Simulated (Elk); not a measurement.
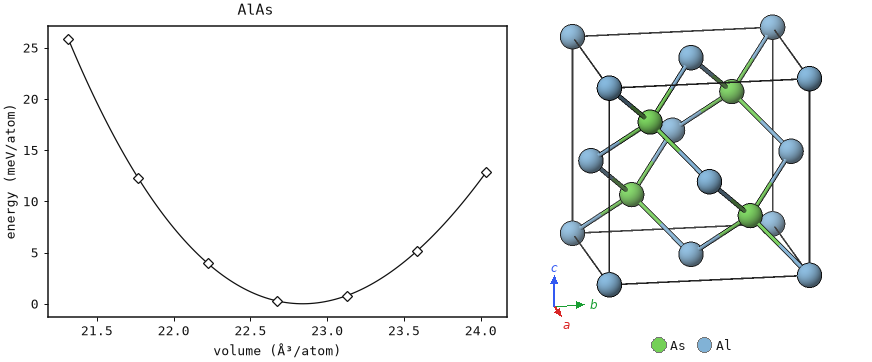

The figure shows the energy against volume for AlAs, space group F-43m (No. 216). The conventional cell is drawn beside the plot.

Cell as given: a = 4.003 Å, b = 4.003 Å, c = 4.003 Å, α = 60.00°, β = 60.00°, γ = 60.00°; 2 atoms.

Calculation (Elk 11.2.3 (patched build)): all-electron LAPW DFT, no spin polarisation; energies at scaled volumes of the given cell, shape and fractions fixed, counted from the fit's minimum, third-order Birch-Murnaghan fit. Level: PBEsol.

k mesh 8×8×8; occupations Fermi–Dirac; smearing width 0.05 eV; potentials APW+lo converged; program settings rgkmax 10.

What equilibrium volume and bulk modulus follow from the curve?

Answer. A third-order Birch–Murnaghan fit gives V0 = 22.84 Å³/atom, B0 = 72 GPa and B′ = 4.2.

Cost: the PBEsol equation of state behind this (2 atoms in its input) needed 11 min of wall time on 4 threads of Arm Neoverse V1. The command was `OMP_NUM_THREADS=4 elk`. The host was shared with other jobs.
